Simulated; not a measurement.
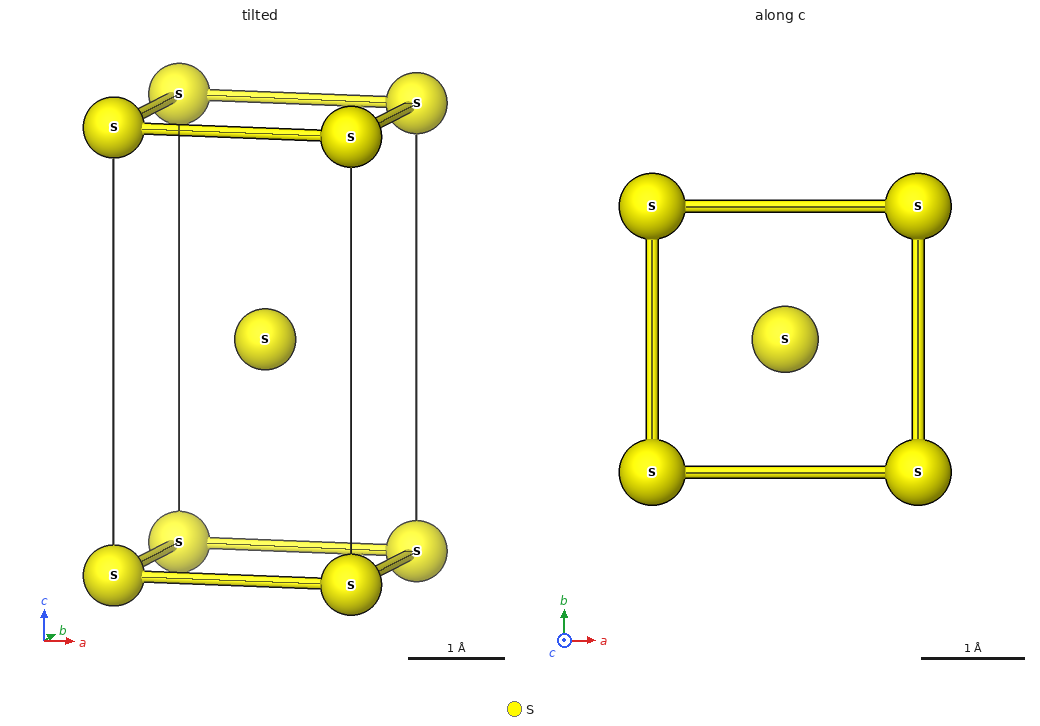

Ball-and-stick representation of a periodic structure, projected slightly off an axis and along the c axis. Lines trace the edges of the conventional unit cell. Cell: a = 2.584 Å, b = 2.584 Å, c = 4.751 Å, α = 90.00°, β = 90.00°, γ = 90.00°.

The element is sulfur. Its lattice is body-centred tetragonal, its space group I4/mmm (No. 139). The cell holds two atoms. Neighbours within bonding distance: S 4.

The initial geometry was a structure listed in the Materials Project. The cell was then strained or its atoms displaced on purpose. It was run through an electronic-structure code as a DFT input.

Cost: the PBE+D3(BJ) single point behind this took 5.1 s of wall time on one thread (processor not recorded). The program was a development build.
